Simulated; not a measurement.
## Electronic structure of TlI in real space

Input file:

```
crystal:
  lattice:
    - [2.291, -6.46, 0.0]
    - [2.291, 6.46, 0.0]
    - [0.0, 0.0, 5.251]
  atoms:
    - { symbol: Tl, position: [0.608, 0.392, 0.25] }
    - { symbol: Tl, position: [0.392, 0.608, 0.75] }
    - { symbol: I, position: [0.8667, 0.1333, 0.25] }
    - { symbol: I, position: [0.1333, 0.8667, 0.75] }
basis:
  ecutwfc: 420
kpoints:
  mp_grid: { grid: [6, 6, 6] }
hamiltonian:
  xc: pbe
  dispersion: d3bj
scf:
  occupations: { method: gaussian, width: 0.02 }
output:
  forces: true
  stress: true
  eigenvalues: true
  write_density: true
  write_potential: true
  elf: true
  volumetric_format: npy
relax:
  adjacent_minimum: "off"
  f_tol: 0.005
  max_steps: 80
  cell: { stress_tol: 0.05 }
```

Launched as:

```sh
dft run input.yaml --threads 1 --pin off --max-ram 2560MiB --backend cpu --events-out ev --progress --plain --runs-dir out
```

Below, planes, directions and counts refer to the conventional cell (a = 4.58 Å, b = 12.90 Å, c = 5.24 Å, α = 90.00°, β = 90.00°, γ = 90.00°).

The fields are those of the relaxed geometry.

Space group Cmcm.

These are results of DFT PBE+D3(BJ), scalar-relativistic, plane waves, PAW, not measurements.

Core electrons are frozen (PAW), and the valence fields are smoothed inside the atomic spheres.

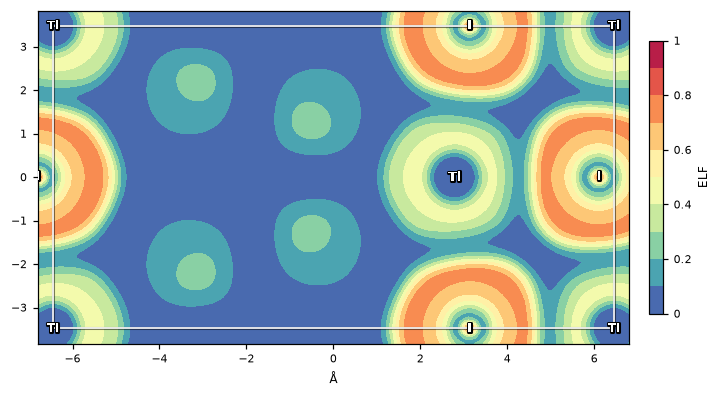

Figure 1. Electron localisation function on the (101) plane of the conventional cell.

> Describe what can be read from this map.

- The plane passes through Tl and I nuclei.
- Tl–I (3.32 Å): the ELF peaks at about 0.75 in the valence shell of I, 1.2 Å from its nucleus, and drops to about 0.15 between the two atoms.
- Tl–I (3.50 Å): the ELF peaks at about 0.75 in the valence shell of I, 1.3 Å from its nucleus, and drops to about 0.15 between the two atoms.

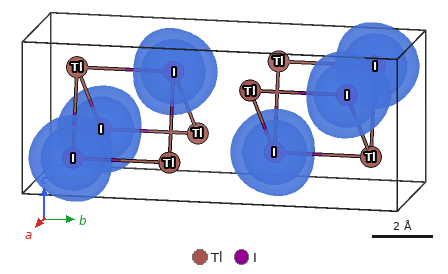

Figure 2. Isosurface of the electron localisation function at 0.7 (blue), seen slightly off an axis. Core shells and regions of very low density are left out. Sticks mark near contacts.

> Where are the electrons localised?

The surface consists of four regions wrapped around I (the valence shell of each), counted in one cell of 8 atoms. Regions shared between cells count once.

> Does the calculation give a band gap?

It is gapped, with a Kohn–Sham gap of 2.2 eV on the k-point mesh (the band edges may lie off the mesh, which would make the gap smaller).

Run time: a run of the PBE+D3(BJ) cell relaxation behind this (4 atoms in its input) needed 74 s on one thread of Intel Xeon Platinum 8488C (Sapphire Rapids). The host was shared, and the program was a development build.
